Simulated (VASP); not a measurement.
```
Pt
1.0
     3.92180    0.00000    0.00000
     0.00000    3.92180    0.00000
     0.00000    0.00000    3.92180
Pt
4
Direct
  0.00000 0.00000 0.00000
  0.50000 0.50000 0.00000
  0.50000 0.00000 0.50000
  0.00000 0.50000 0.50000
```

Space group Fm-3m.

Theory: VASP 6.6.1, Kohn-Sham DFT of a periodic cell, PBEsol, VASP PAW PBE potentials, recommended.

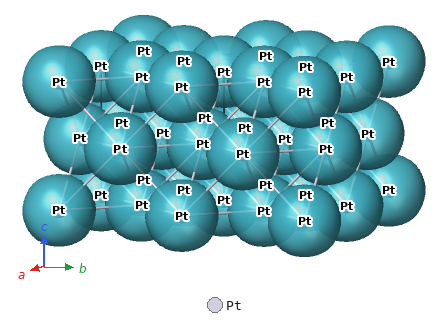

Pt. Isosurface of the valence pseudo-density at 0.5 e/Å³ (cyan), seen slightly off an axis. Sticks mark near contacts.

Core electrons are frozen (PAW), and the valence fields are smoothed inside the atomic spheres.

Q: What does this surface tell about the bonding?

A: At this value the density breaks into separate islands; it holds about 70 % of the electrons treated as valence. It bridges none of the near contacts. It is pinched off along the shortest Pt–Pt (2.77 Å) contacts. On the grid the lowest density along these lines, outside the cores, is 0.37 e/Å³ (Pt–Pt, 2.77 Å).

The PBEsol single point behind this took 10 s of wall time on one MPI rank of Intel Xeon Platinum 8559C (Emerald Rapids). Command: `mpirun -np 1 vasp_std > vasp.out`. The host was shared with other jobs, which can slow a run.
